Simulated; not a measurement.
Structure data:

```
Al Ga N H
1.0
    -5.19359    3.19542    0.00013
     5.19359    3.19542   -0.00013
     0.00389   -3.19542   -5.53216
Al Ga N H
2 6 8 1
Cartesian
  -1.3503 1.5873 -1.3694
  3.8410 1.6295 -1.3709
  1.1827 1.6280 -3.1996
  -4.0105 1.5900 -3.1989
  -3.3850 3.2071 -0.4829
  1.1824 3.2068 -0.4240
  3.6738 0.0114 -4.0086
  -1.3360 0.0113 -4.0652
  -0.7669 1.6236 -3.1486
  4.4268 1.5944 -3.1489
  4.2509 3.2051 -0.3944
  -0.8407 3.2067 -0.4743
  1.7504 0.0113 -4.1002
  -3.3302 0.0113 -4.1159
  1.9190 1.6637 -1.3831
  -3.2730 1.5541 -1.3823
  0.0000 0.0000 0.0000
```

### What crystal do these data define?

The solid is Al2Ga6HN8. The cell has no symmetry but its translations (space group P1). Atoms per cell: 17 (2 Al, 6 Ga, 1 H, 8 N). Around each Al lie four N in a distorted tetrahedral arrangement at 1.87 to 1.92 Å. Around each H lies one N at 1.02 Å. The bonds build a three-dimensional framework.

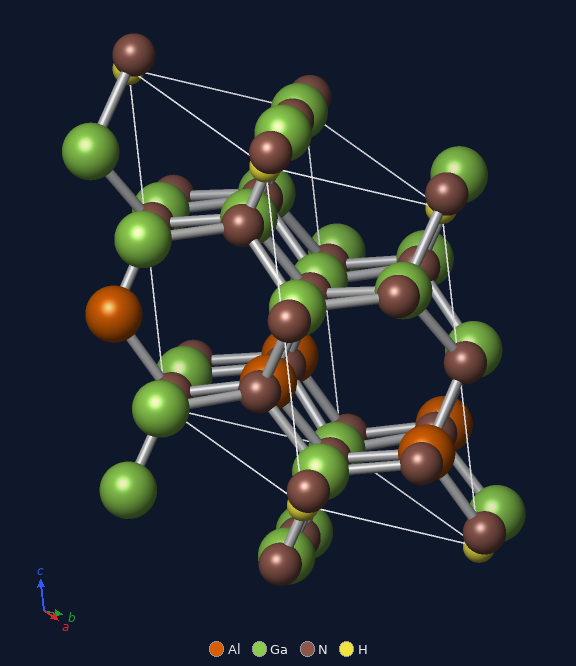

This ball-and-stick model is shown slightly off an axis. The box is the simulation cell; atoms on or close to its faces, edges and corners are drawn wherever they repeat. Periodic images bonded to atoms of the box are shown as well. Colours: aluminium orange, gallium green, hydrogen yellow, nitrogen brown.

The initial geometry was a structure listed in the Materials Project, repeated into a supercell with a point defect put in. Later steps of the study changed the cell or its atoms. The atoms were relaxed in a fixed cell with DFT PBE, scalar-relativistic, plane waves, PAW.

Cost: the PBE relaxation behind this (17 atoms in its input) took 5.6 min of wall time on 4 threads of AMD EPYC (Zen 3), with a peak memory of 0.63 GiB. Command: `dft run input.yaml --threads 4 --pin off --max-ram 10240MiB --backend cpu --events-out ev --progress --plain --runs-dir out`. The host was shared, so the time is rough. The program was a development build.
